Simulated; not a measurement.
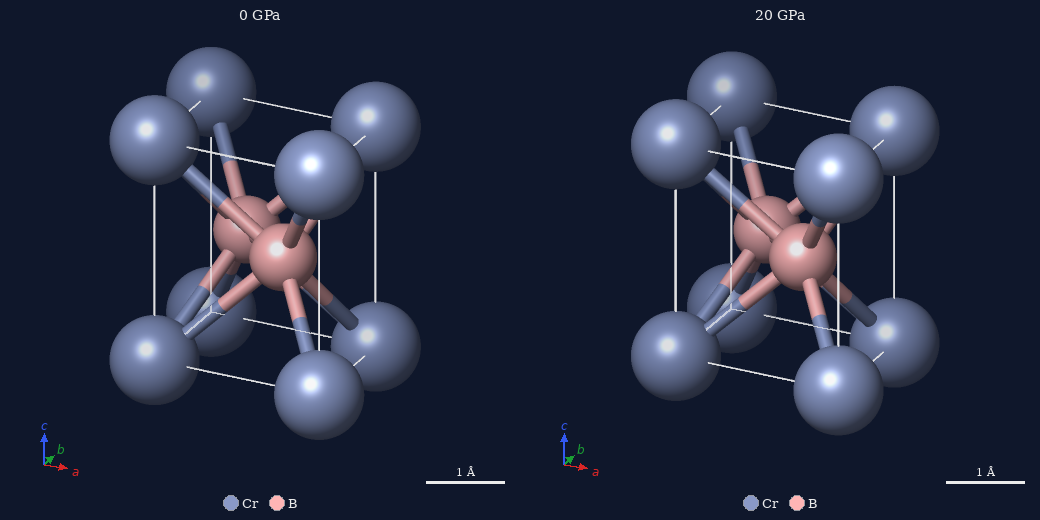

CrB₂, AlB₂ type, space group P6/mmm (No. 191), relaxed (cell and atoms) under a series of hydrostatic pressures; the conventional cell is drawn at the lowest and the highest, to one scale (sticks follow a distance rule). The start was a structure as deposited in the Crystallography Open Database.

Alike in all runs: unnamed code; functional PBEsol; potentials built-in PAW; cutoff 420 eV; k mesh 10 × 10 × 9 on the run's cell of 3 atoms; occupations fermi-dirac, width 0.05 eV; collinear spin, ferromagnetic start; no spin-orbit coupling.

| pressure (GPa) | volume (Å³/atom) | a (Å) | c (Å) | moment (μB/atom) |
| --- | --- | --- | --- | --- |
| 0.0 | 7.359 | 2.963 | 2.903 | 0.18 |
| 2.0 | 7.306 | 2.960 | 2.889 | 0.17 |
| 5.0 | 7.231 | 2.954 | 2.870 | 0.15 |
| 10.0 | ? | ? | ? | ? |
| 20.0 | 6.912 | 2.926 | 2.796 | 0.09 |

Question: What equation of state do the given rows imply, and what volume does it predict for the missing row?

Answer: The fit gives V0 = 7.36 Å³/atom, B0 = 272 GPa and B0′ = 5.1, which puts the volume at 10.0 GPa at 7.12 Å³/atom. The run gave volume 7.114 Å³/atom; a 2.945 Å; c 2.841 Å; moment 0.13 μB/atom.

Question: Which axis yields most up to 20 GPa?

Answer: The c axis: a −1.2 %, c −3.7 %, against −6.1 % in volume.

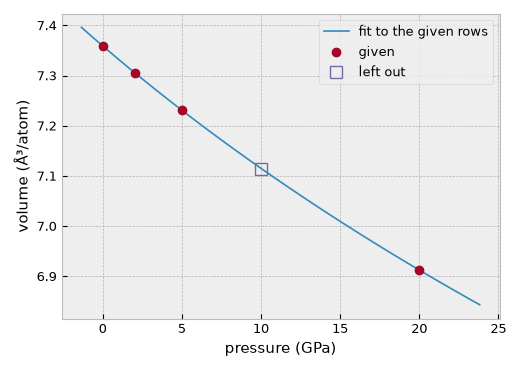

Volume against pressure, with the fit. The structure was kept in its own symmetry, so a change to another phase within this range wouldn't be seen.

Caveat: the plane-wave basis is chosen anew once the cell has moved, so the energies of steps on either side of that aren't comparable; a cell with one magnetic atom can't hold antiferromagnetic order, which such compounds often take.

Time and hardware: 5 timed runs behind this (PBEsol cell relaxation; inputs of 3 atoms) needed 23 to 27 s of wall time each (median 24 s), on 2 threads of Arm Neoverse V1. Launch command: `dft run input.yaml --threads 2 --pin off --max-ram 5632MiB --backend cpu --events-out ev --progress --plain --runs-dir out`. The hosts were shared with other jobs. The program was a development build.
